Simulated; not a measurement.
```yaml
crystal:
  lattice:
    - [4.67385, 0.00000, 0.00000]
    - [-2.33693, 4.04768, 0.00000]
    - [0.00000, 0.00000, 15.71363]
  atoms:
    - { symbol: Pb, position: [0.33333, 0.66667, 0.00000] }
    - { symbol: Pb, position: [0.66667, 0.33333, 0.50000] }
    - { symbol: I, position: [0.33333, 0.66667, 0.38166] }
    - { symbol: I, position: [0.66667, 0.33333, 0.88166] }
    - { symbol: I, position: [0.00000, 0.00000, 0.61833] }
    - { symbol: I, position: [0.00000, 0.00000, 0.11833] }
```

Space group P6₃mc; started from the PbI2 prototype.

Method: DFT PBE, scalar-relativistic, plane waves, PAW.

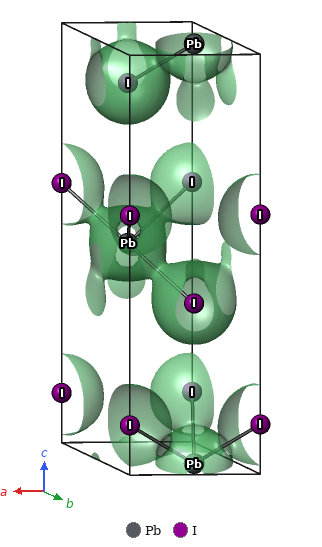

PbI2. Isosurface of the valence charge density (pseudo) at 0.15 e/Å³ (green), seen at an oblique angle. Sticks mark near contacts.

In a PAW calculation such maps are meaningful between the atoms, not at the nuclei.

What does this surface tell about the bonding?

At this value the density is joined into sheets; it holds about 90 % of the electrons treated as valence (semicore included). It bridges the sampled Pb–I (3.28 Å) contacts, where the density stays above the isovalue. On the grid the lowest density along these lines, outside the cores, is 0.18 e/Å³ (Pb–I, 3.28 Å).

Time and hardware: the PBE single point behind this (6 atoms in its input) needed 50 s on 4 threads of Intel Xeon Platinum 8488C (Sapphire Rapids), with a peak memory of 1.8 GiB. Launch command: `dft run input.yaml --threads 4 --pin off --max-ram 7168MiB --backend cpu --events-out ev --progress --plain --runs-dir out`. The host was shared, so the time is rough. The program was a development build.
